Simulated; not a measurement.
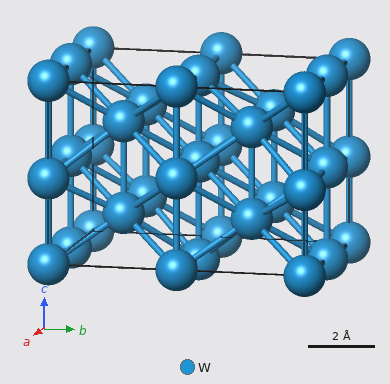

Ball-and-stick representation of a periodic structure, projected slightly off an axis. The wireframe shows the conventional unit cell.

The composition is W.

Q: Which atoms are bonded to W?

A: Each W has twelve W at about 2.6 to 3.0 Å.

Q: Describe the bonded network.

A: The bonds build a three-dimensional framework.

The cell started as a structure as deposited in the Crystallography Open Database. The cell was then strained or its atoms displaced on purpose. It went into a calculation with the program.

At this level of theory the cell isn't at rest (force components up to 1.3 eV/Å), so its distances can differ from those at equilibrium, the more so the softer the solid.

Cost: the PBEsol single point behind this (8 atoms in its input) took 2.8 min of wall time on one thread of Intel Xeon Platinum 8488C (Sapphire Rapids), with a peak memory of 2.4 GiB. The host was shared, and the program was a development build.
